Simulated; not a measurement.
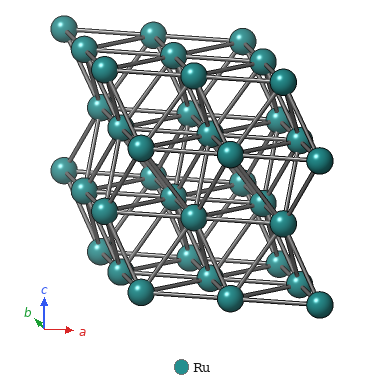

System: CO on a slab of content Ru. The picture shows the clean slab (repeated in the plane, vacuum cut away).

Structure:
```xyz
4
Lattice="2.6895 0.0000 0.0000 -1.3448 2.3292 0.0000 0.0000 0.0000 23.3779" Properties=species:S:1:pos:R:3 pbc="T T T"
Ru    1.3447    0.7764    8.5000
Ru    0.0000    1.5528   10.6260
Ru    1.3447    0.7764   12.7433
Ru    0.0000    1.5528   14.7982
```

One of the inputs:
```
crystal:
  lattice:
    - [2.6895239996, 0.0, 0.0]
    - [-1.3447619998, 2.3291961078, 0.0]
    - [0.0, 0.0, 26.5278814278]
  atoms:
    - { symbol: Ru, position: [0.6666666667, 0.3333333333, 0.3204175962] }
    - { symbol: Ru, position: [0.3333333333, 0.6666666667, 0.4005582015] }
    - { symbol: Ru, position: [0.6666666667, 0.3333333333, 0.48037017] }
    - { symbol: Ru, position: [0.3333333333, 0.6666666667, 0.5578331782] }
    - { symbol: C, position: [0.0, 0.0, 0.6204088499] }
    - { symbol: O, position: [0.0, 0.0, 0.6637594659] }
basis:
  ecutwfc: 420
kpoints:
  mp_grid: { grid: [12, 12, 1] }
hamiltonian:
  xc: pbesol
scf:
  occupations: { method: gaussian, width: 0.1 }
output:
  forces: true
  eigenvalues: true
relax:
  adjacent_minimum: "off"
  f_tol: 0.03
  max_steps: 70
  constraints: [{ sites: [0, 1] }]
efield:
  axis: 3
  dipole_correction: true
```

Calculation: adsorption at several starting sites on a slab cut from the named crystal, one adsorbate a surface cell, the lower planes held, the adsorption energy counts from the clean slab and the free, spin-polarised adsorbate, negative where bound, plane waves with PAW datasets, Γ-centred k mesh. Level: PBEsol, no spin polarisation.

```
                   setting             value
           crystal formula                Ru
crystal space group number               194
            Miller index h                 0
            Miller index k                 0
            Miller index l                 1
                 top plane                Ru
              bottom plane                Ru
                    planes                 4
              surface cell            (1, 1)
     slab thickness as cut            6.38 Å
                    vacuum              17 Å
              surface area          6.264 Å²
               wave cutoff            420 eV
                    k mesh           12×12×1
               occupations          Gaussian
            smearing width            0.1 eV
                  boundary  dipole corrected
                 adsorbate                CO
```

Sites are named by a rule of distances and placed in fractions of the cell vectors a and b; the slab's top layers relax too; key: 1 = top site at (0.33, 0.67); 2 = hollow site at (0.00, 0.00); 3 = bridge site at (0.83, 0.67).

What does the calculation give for the adsorption energy of each starting site?

The adsorbate slid sideways from no. 3 (by 0.6 Å). Among these starts the lowest is no. 3, at −1.696 eV; the next, no. 2, is 0.002 eV higher. In rising order: no. 3 (−1.696), no. 2 (−1.694), no. 1 (−1.599), in eV. The height over highest slab atom, in Å, is 1.881 for no. 1, 1.481 for no. 2 and 1.498 for no. 3. The lateral move, in Å, is 0.00 for no. 1, 0.00 for no. 2 and 0.61 for no. 3.

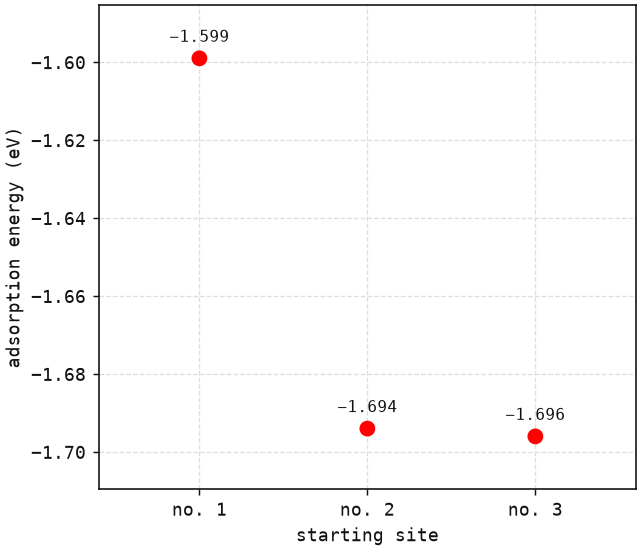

Keep in mind: no spin polarisation, a magnetic state may lie lower.

Time and hardware: 4 timed runs behind this (PBEsol relaxation; inputs of 4 to 6 atoms) needed 33 s to 4.9 min of wall time each, on one thread of AMD EPYC 7R13 (Zen 3), where recorded. Some hosts were shared with other jobs. The program was a development build.
